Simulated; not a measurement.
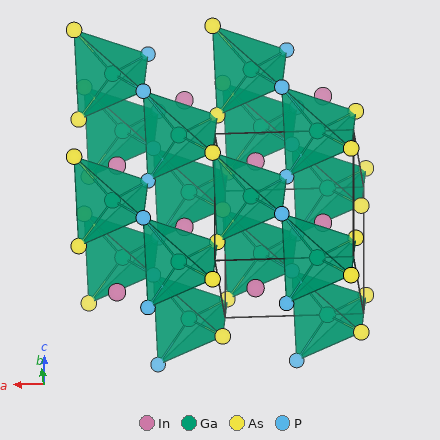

Polyhedra are drawn about Ga (bonds: As–Ga below 2.8 Å and Ga–P below 2.7 Å); other atoms are plain spheres.

The compound is InGaAsP (space group P222_1, No. 17), taken as the end point of a relaxation with DFT PBEsol, scalar-relativistic, plane waves, PAW.

**What figure surrounds each Ga atom, and what does it share with the other drawn polyhedra?**

Ga: GaAs2P2 tetrahedron, sharing corners with four neighbours.

**What is the connectivity of the polyhedra: isolated, groups, chains, layers or framework?**

They form layers of corner-sharing tetrahedra parallel to (010). Their corner atoms also have In as close neighbours (those links are not drawn).

**How far apart are the centres of linked polyhedra?**

Centre to centre across a shared corner: 3.98 to 4.15 Å.

The PBEsol cell relaxation behind this (8 atoms in its input) needed 7.9 min of wall time on one thread of Arm Neoverse V1, with a peak memory of 0.76 GiB. The host was shared with other jobs. The program was a development build.
